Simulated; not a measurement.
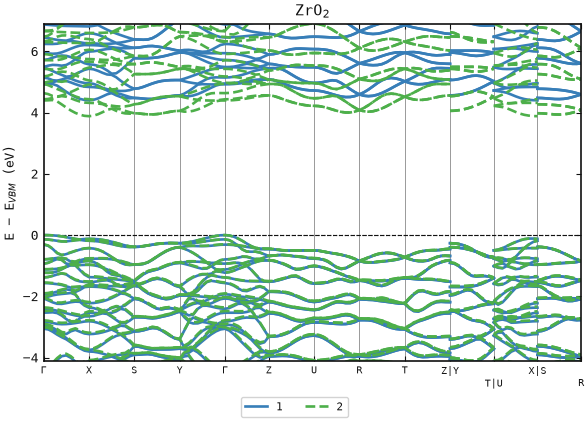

Band structures of ZrO2, space group Pca2_1 (No. 29), 12 atoms in the cell (a = 5.26 Å, b = 5.07 Å, c = 5.08 Å, α = 90.00°, β = 90.00°, γ = 90.00°), by two methods on the same cell. Each is counted from its own valence-band top.

**Which curve is which? The methods: r2SCAN, PBE.**

1 is r2SCAN; 2 is PBE. r2SCAN gives a gap of 4.40 eV along the path and PBE gives a gap of 3.88 eV along the path.

Settings. r2SCAN: built-in PAW, no spin polarisation, no spin-orbit coupling, 5×5×5 k mesh, 500 eV cutoff, Fermi-Dirac smearing of 0.05 eV. PBE: built-in PAW, no spin polarisation, no spin-orbit coupling, 4×4×4 k mesh, 420 eV cutoff, Fermi-Dirac smearing of 0.05 eV.

In reduced coordinates of the cell that was run, X is (0, 0.5, 0), S is (0, 0.5, 0.5), Y is (0, 0, 0.5), Z is (0.5, 0, 0), U is (0.5, 0.5, 0), R is (0.5, 0.5, 0.5) and T is (0.5, 0, 0.5). Bands are joined in order of energy. The cell is at 6 GPa in PBE and 3 GPa in r2SCAN. LDA, GGA and most meta-GGA functionals understate gaps. The usual form of ZrO2 is monoclinic. r2SCAN: the PAW data sets were made with another functional.

Wall times with 12 atoms in the input: PBE band structure, 60 s on 4 threads of Arm Neoverse V1; r2SCAN band structure, 1.7 min on 4 threads of Arm Neoverse N1. Each time covers all that its run computed. The hosts were shared with other jobs. The program was a development build.
